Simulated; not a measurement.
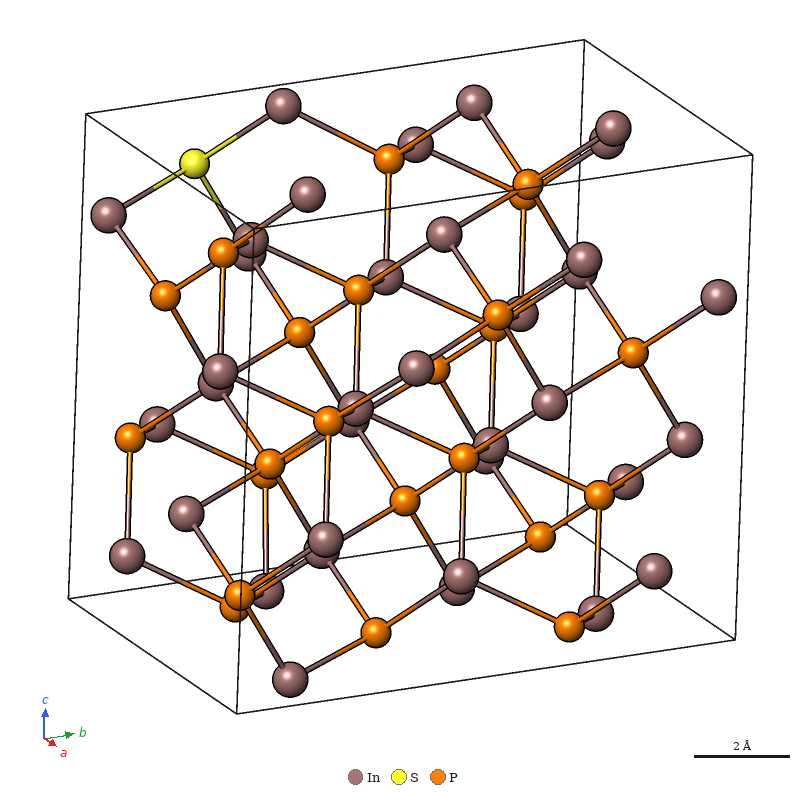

Crystal structure, ball-and-stick style, seen slightly off an axis. The parallelepiped is the simulation cell. Cell: a = 10.883 Å, b = 10.883 Å, c = 10.883 Å, α = 84.07°, β = 84.07°, γ = 84.07°.

- The stoichiometry is In₂₄P₂₃S.
- Its lattice is rhombohedral (trigonal R), its space group R3 (No. 146).
- In the cell are 24 In, 23 P, 1 S, which makes 1 formula unit.
- Each S atom is coordinated by four In in a tetrahedral arrangement at about 2.7 Å. P sits among four In in a tetrahedral arrangement at about 2.6 Å.
- The coordination, counted out to bonding distance, is In 4.
- The bonds build a three-dimensional framework.

Provenance: a structure listed in the Materials Project, repeated into a supercell with a point defect put in. The atoms were relaxed in a fixed cell with DFT PBE, scalar-relativistic, plane waves, PAW.

Timing: the PBE relaxation behind this (48 atoms in its input) took 5.2 min on 4 threads (processor not recorded). Launch command: `dft run input.yaml --threads 4 --pin off --max-ram 6144MiB --backend cpu --events-out ev --progress --plain --runs-dir out`. The program was a development build.
